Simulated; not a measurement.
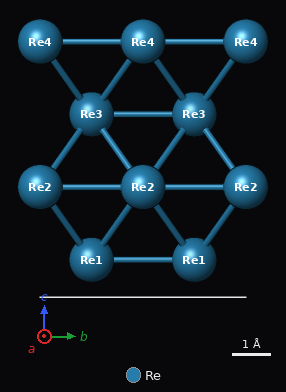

Starting structure of a slab of composition Re (cut from the Fm-3m phase). A ball-and-stick model of the 3 × 2 repeat of the cell, outlined in the plane, without the vacuum, seen along the a axis.

Case: clean slab, lower half held. The slab is the (1 0 0) face of Re. 2 atoms are held fixed.

Theory: DFT PBEsol, scalar-relativistic, plane waves, PAW.

The input:
```yaml
crystal:
  lattice:
    - [2.7439667418, 0.0, 0.0]
    - [0.0, 2.7439667418, 0.0]
    - [0.0, 0.0, 22.8208324714]
  atoms:
    - { symbol: Re, position: [0.5, 0.5, 0.3724666929] }
    - { symbol: Re, position: [0.0, 0.0, 0.4574888976] }
    - { symbol: Re, position: [0.5, 0.5, 0.5425111024] }
    - { symbol: Re, position: [0.0, 0.0, 0.6275333071] }
basis:
  ecutwfc: 420
kpoints:
  mp_grid: { grid: [10, 10, 1] }
hamiltonian:
  xc: pbesol
scf:
  occupations: { method: gaussian, width: 0.1 }
output:
  forces: true
  eigenvalues: true
relax:
  adjacent_minimum: "off"
  f_tol: 0.03
  max_steps: 70
  constraints: [{ sites: [0, 1] }]
efield:
  axis: 3
  dipole_correction: true
```

### What does the optimiser find from here?

After 3 accepted moves (4 points after the start) the energy has fallen by 56.2 meV per cell of the calculation. Largest force component left free by the constraints: 1 eV/Å at the start, 0.028 eV/Å at the end. 1 step only repeated the SCF at the same geometry. Re4 moves most: 0.11 Å along the normal (−c). The cell doesn't change. Among the contacts that change: Re3–Re4 2.744 → 2.678 Å, Re2–Re3 2.744 → 2.732 Å. The run took about 50 core-seconds on a shared host.

After the run, drawn alike:

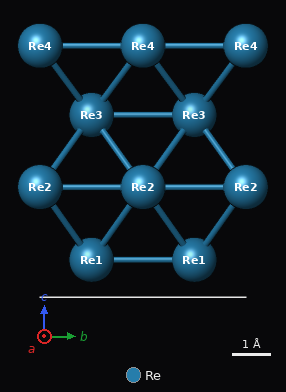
